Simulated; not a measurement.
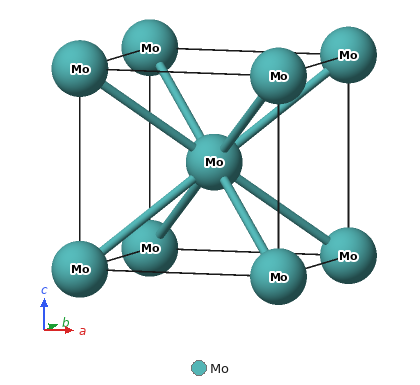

Ball-and-stick representation of a periodic structure, projected slightly off an axis. One conventional unit cell is framed, with atoms on its boundary repeated.

Lattice: a = 3.016 Å, b = 3.016 Å, c = 2.891 Å, α = 90.00°, β = 90.00°, γ = 90.00°.

Bonds shown: Mo–Mo up to 2.89 Å (cut-off distances).

**How many atoms does the cell contain?**

2 (molybdenum), counting shared atoms by their share.

**What are the crystal system and the lattice centring?**

Body-centred tetragonal.

**Name the space group.**

I4/mmm (No. 139), with Mo on 2a.

The starting point was a structure as deposited in the Crystallography Open Database. The cell was then strained or its atoms displaced on purpose. A calculation with the program used it as input.

At this level of theory the run's own cell isn't at rest (compressed, at 59 GPa), so its distances can differ from those at equilibrium, the more so the softer the solid.

Timing: the PBEsol single point behind this needed 5 s of wall time on one thread of Arm Neoverse V2, with a peak memory of 0.39 GiB. Command: `dft run input.yaml --threads 1 --pin off --max-ram 2560MiB --backend cpu --events-out ev --progress --plain --runs-dir out`. The host was shared, and the program was a development build.
